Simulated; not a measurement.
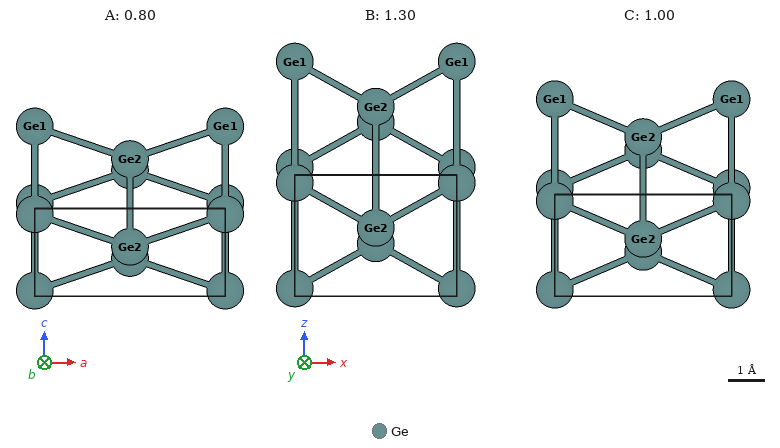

Energy scan for crystalline Ge (Imma), in which the ratio of the cell's length along z to its lengths across, counted as 1 for the reference, is changed at fixed volume (a c/a path), with the atoms kept at their fractional coordinates. x, y and z are the Cartesian axes of the input. A ball-and-stick model of the conventional cell (2 times the calculation's cell), repeated 1 × 1 × 2 with one cell outlined, seen along the b axis. Lengths and directions refer to the drawn axes.

The calculation used DFT r2SCAN, scalar-relativistic, plane waves, PAW. Settings: plane-wave cutoff 500 eV; k-point mesh 22 × 22 × 22; occupations gaussian; smearing width 0.15 eV; no spin polarisation. Energies (free energies at the smearing named) are counted from the cell as listed in its source, which wasn't relaxed.

**Order these geometries by energy, lowest first.**

Lowest first: C (the relative ratio 1.00, 0.0 meV/atom), B (the relative ratio 1.30, 96.1 meV/atom), A (the relative ratio 0.80, 169.7 meV/atom). Over the whole scan: of the computed points the lowest is at the relative ratio 1.00, 0.0 meV/atom. At the ends of the scan the energy is 169.7 meV/atom (0.80) and 96.1 meV/atom (1.30). The unrelaxed reference is under a pressure of −1.4 GPa. The distortion keeps the space group Imma. At the relative ratio 1.30 the cell of the drawing goes a 4.992 → 4.574 Å, b 5.302 → 4.858 Å, c 2.874 → 3.423 Å.

Cost: 9 of the runs behind this (r2SCAN single point; inputs of 2 atoms) took 71 to 95 s of wall time each (median 76 s), on one thread of Intel Xeon at 2.7 GHz. Launch command: `dft run input.yaml --threads 1 --pin off --max-ram 2560MiB --backend cpu --events-out ev --progress --plain --runs-dir out`. The hosts were shared, and the program was a development build.
